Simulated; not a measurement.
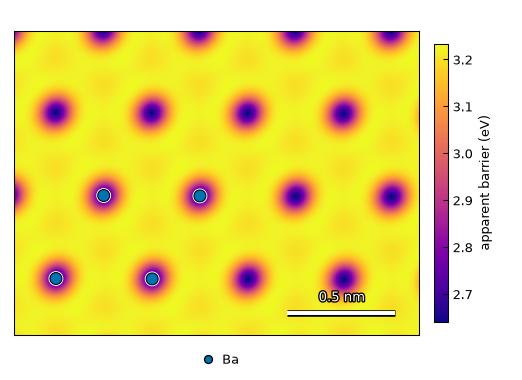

Map of the apparent barrier height, 0.952 eV Å² × (d ln I/dz)², 3.8 Å above monolayer Ba at −0.25 V; lighter colours are higher.

The STM signal is simulated in the Tersoff–Hamann approximation. Bias windows are sharp sums over the levels of the k mesh.

Computed with an electronic-structure code, DFT PBE+D3(BJ), scalar-relativistic, plane waves, PAW. Cutoff 420 eV, 28 × 28 k-points, Gaussian smearing 0.05 eV, dipole correction. No spin polarisation. The run warns that the functional's potential is rough in the thin density of the vacuum, where the tip is; weak contrasts and barriers may feel it.

Where is the apparent barrier highest and lowest, and over what range?

It is highest, 3.2 eV, over points 1.6 Å to the side of the Ba atoms, and lowest, 2.6 eV, over the Ba atoms. The vacuum level lies 2.15 eV above zero bias.

Time and hardware: 3 timed runs behind this took 19 s to 9 min of wall time each, on one thread of Arm Neoverse N1. Among them: PBE+D3(BJ) relaxation, 19 s. The hosts were shared, and the program was a development build.
